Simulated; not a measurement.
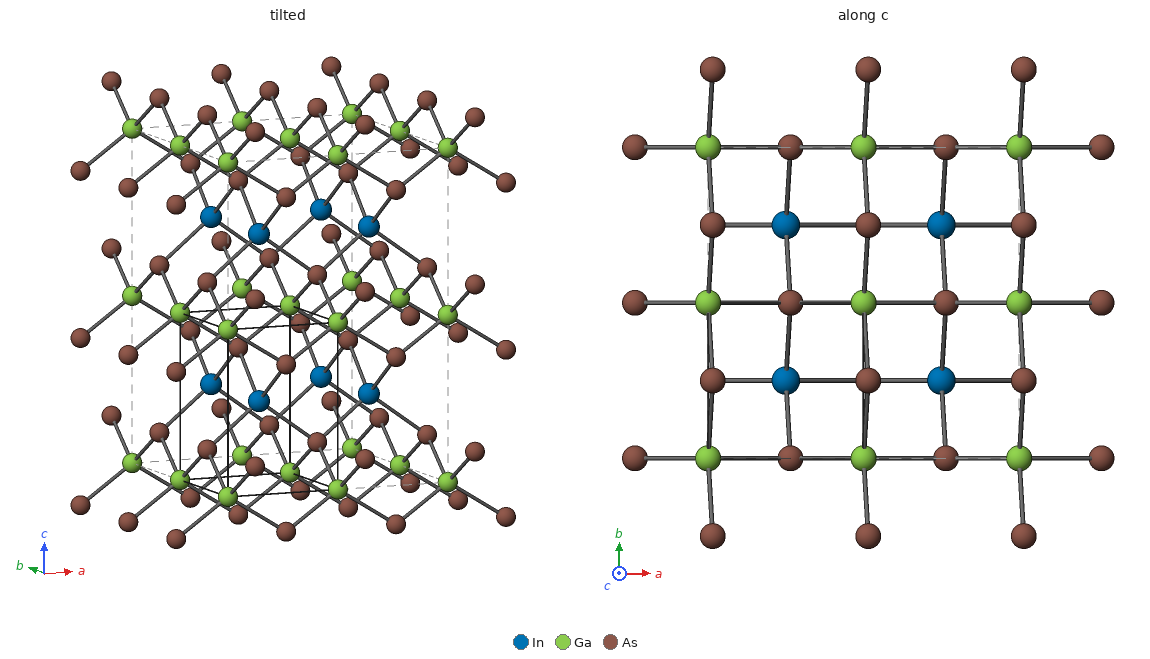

A ball-and-stick rendering, viewed slightly off an axis and along the c axis. The picture spans 2×2×2 cells, one conventional unit cell being drawn with solid lines. A few atoms beyond the faces are included. Cell: a = 4.225 Å, b = 4.225 Å, c = 5.962 Å, α = 90.00°, β = 90.00°, γ = 90.00°.

It has the composition InGaAs2. The structure has Pm (No. 6) symmetry and a primitive monoclinic lattice. With Z = 1, the cell contains 1 In, 1 Ga, 2 As. Each In atom has four As in a distorted tetrahedral arrangement at about 2.6 to 2.8 Å around it. Ga is surrounded by four As in a distorted tetrahedral arrangement at about 2.4 to 2.6 Å. Each As atom has two In and two Ga in a distorted tetrahedral arrangement (about 2.6 to 2.8 Å to In, 2.4 to 2.6 Å to Ga) around it. The bonds build a three-dimensional framework.

Origin of the cell: a structure listed in the Materials Project. The cell was then strained or its atoms displaced on purpose. It went into a calculation with the program.

At this level of theory the cell isn't at rest (force components up to 1.0 eV/Å), so its distances can differ from those at equilibrium, the more so the softer the solid.

Timing: the r2SCAN single point behind this (4 atoms in its input) took 71 s of wall time on one thread of Intel Xeon at 2.7 GHz, with a peak memory of 0.77 GiB. The command was `dft run input.yaml --threads 1 --pin off --max-ram 2560MiB --backend cpu --events-out ev --progress --plain --runs-dir out`. The host was shared, and the program was a development build.
